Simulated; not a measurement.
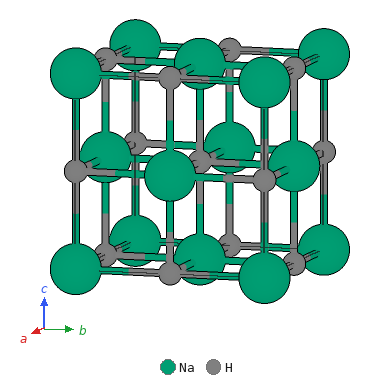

The crystal in a ball-and-stick representation, seen slightly off an axis. One conventional unit cell is outlined, and atoms on its boundary appear in each equivalent place. Cell: a = 4.95 Å, b = 4.95 Å, c = 4.95 Å, α = 90.00°, β = 90.00°, γ = 90.00°.

The geometry is that of a structure as deposited in the Crystallography Open Database, scaled to 104.2 % of the listed volume, without relaxation. The program was used for an electronic-structure calculation on it.

> State composition, symmetry and coordination.

Composition: NaH. The lattice is face-centred cubic and the space group Fm-3m (No. 225). This arrangement goes by the name rock salt (NaCl type). Cell content: 4 Na, 4 H, that is 4 formula units. Na sits among six H in an octahedral arrangement at about 2.5 Å. Each H has six Na in an octahedral arrangement at about 2.5 Å. The bonds build a three-dimensional framework.

Computed with an electronic-structure code, DFT, PAW plane waves, PBEsol. Settings: 420 eV cutoff, k-points about 0.24 Å⁻¹ apart, Fermi-Dirac smearing of 0.1 eV, no spin polarisation.

> Predict the gap.

An insulator at this level, with a gap of 3.75 eV on the k-mesh.

> What does a Bader analysis give?

Na +0.81 e; H -0.81 e.

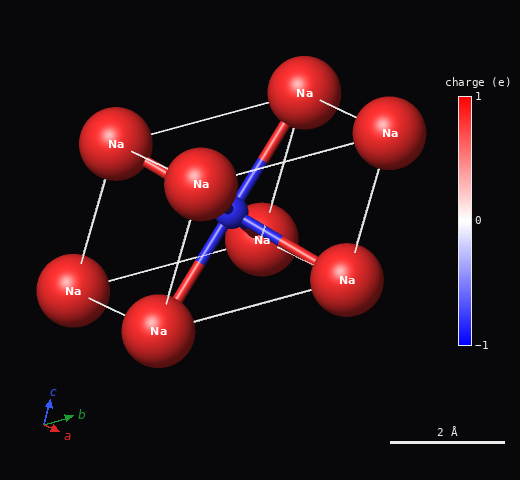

The atoms coloured by those charges. The run's cell of 2 atoms is drawn, so axes and origin can differ from the first picture.

> Has the structure come to rest?

No. All forces vanish to within 0.01 eV/Å. The pressure is -1.9 GPa, so the cell would contract.

The run behind this (2 atoms in its input, 3 SCF iterations) took 7.6 s on one thread (processor not recorded). The program was a development build.
